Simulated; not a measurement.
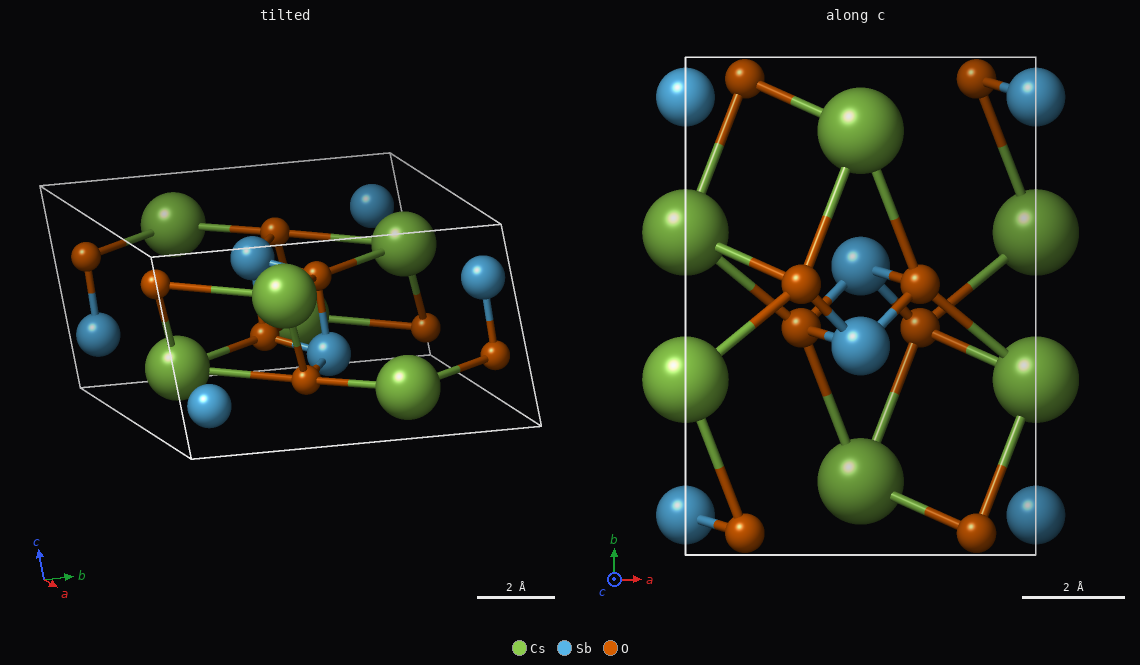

The figure gives a ball-and-stick picture of the atoms, viewed slightly off an axis and along the c axis. Atoms at the boundary of the conventional unit cell (the box) are drawn once for each face, edge or corner they touch. Cell: a = 8.15 Å, b = 9.83 Å, c = 5.61 Å, α = 90.00°, β = 121.90°, γ = 90.00°.

About the cell: it is a measured structure from the Crystallography Open Database, scaled to 101.8 % of the listed volume, and it is unrelaxed. A calculation with the program used it as input.

Q: State composition, symmetry and coordination.

A: Chemical formula CsSbO₂. Space group C2/c (No. 15), lattice base-centred monoclinic. Content of the cell: 4 Cs, 4 Sb, 8 O (Z = 4). The Cs atoms are each bonded to six O at about 3.0 to 3.4 Å. The neighbours of Sb are four O at about 2.0 to 2.2 Å. The neighbours of O are three Cs and two Sb (about 3.0 to 3.4 Å to Cs, 2.0 to 2.2 Å to Sb). With all bonds counted the structure is a three-dimensional framework. Leaving out the bonds to Cs, what remains is SbO2 chains along [001].

Method used: unnamed code, DFT, PAW plane waves, r2SCAN. It ran with E_cut = 500 eV, k-points about 0.22 Å⁻¹ apart, Gaussian smearing of 0.098 eV, no spin polarisation.

Q: What is the band gap, if any?

A: A semiconductor at this level, with a gap of 2.79 eV on the k-mesh.

Q: List the Bader charges.

A: Cs +0.85 e; Sb +1.80 e; O -1.32 e.

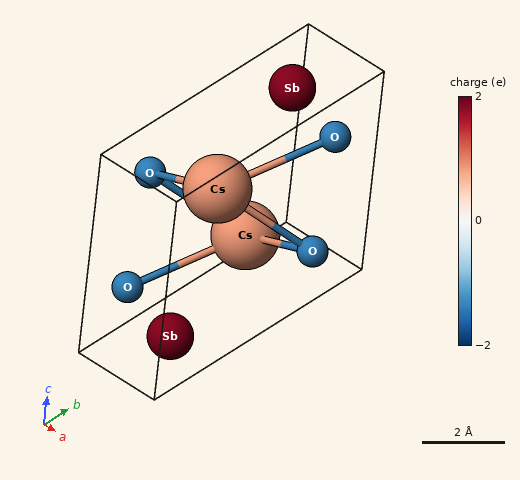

The atoms coloured by those charges. The run's cell of 8 atoms is drawn, so axes and origin can differ from the first picture.

Q: Are forces and stress small enough to call this relaxed?

A: No. The largest force is 0.13 eV/Å, on Sb. The pressure is 0.3 GPa, so the cell would expand.

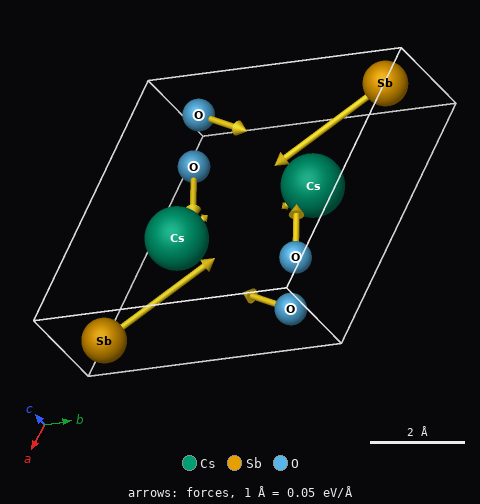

The forces as arrows. The run's cell of 8 atoms is drawn, so axes and origin can differ from the first picture.

Time and hardware: the run behind this (8 atoms in its input) took 3.1 min of wall time on one thread (processor not recorded). The program was a development build.
